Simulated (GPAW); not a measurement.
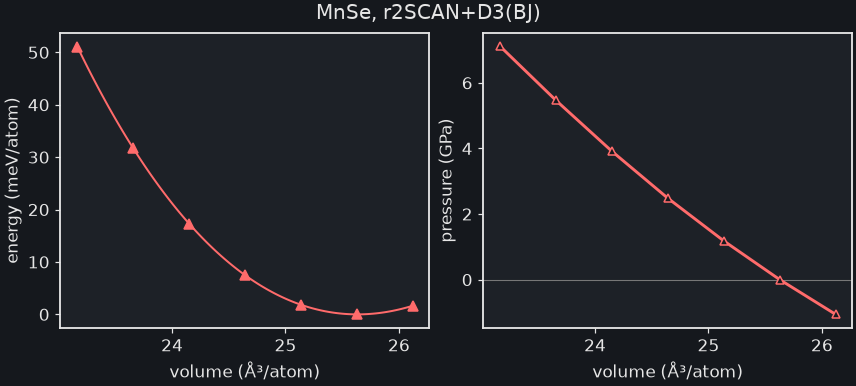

Plotted: energy and pressure against volume for MnSe, space group F-43m (No. 216).

Cell as given: a = 4.115 Å, b = 4.115 Å, c = 4.115 Å, α = 60.00°, β = 60.00°, γ = 60.00°; 2 atoms.

Calculation (GPAW 26.7.0): PAW DFT in plane waves, on a grid or in atomic orbitals, collinear spins; energies at scaled volumes of the given cell, shape and fractions fixed, counted from the fit's minimum, third-order Birch-Murnaghan fit. Level: r2SCAN with D3(BJ), collinear spin.

```csv
setting,value
k mesh,6×6×6
occupations,Fermi–Dirac
smearing width,0.05 eV
potentials,GPAW PAW data sets (gpaw data 1.2.1)
wave cutoff,600 eV
program settings,basis pw
```

The numbers behind the figure:

```json
{"volume (Å³/atom)": "23.16", "energy (meV/atom)": "51.10", "pressure (GPa)": "7.11"}
{"volume (Å³/atom)": "23.66", "energy (meV/atom)": "31.74", "pressure (GPa)": "5.46"}
{"volume (Å³/atom)": "24.15", "energy (meV/atom)": "17.31", "pressure (GPa)": "3.91"}
{"volume (Å³/atom)": "24.64", "energy (meV/atom)": "7.47", "pressure (GPa)": "2.48"}
{"volume (Å³/atom)": "25.14", "energy (meV/atom)": "1.86", "pressure (GPa)": "1.18"}
{"volume (Å³/atom)": "25.63", "energy (meV/atom)": "0.01", "pressure (GPa)": "0.00"}
{"volume (Å³/atom)": "26.12", "energy (meV/atom)": "1.63", "pressure (GPa)": "-1.06"}
```

Limits of the calculation: the fit and the printed pressures may not fully agree, or the minimum may lie near the end of the range.

The r2SCAN+D3(BJ) equation of state behind this (2 atoms in its input) took 14 min of wall time on one thread of Arm Neoverse V1. The host was shared with other jobs, which can slow a run.
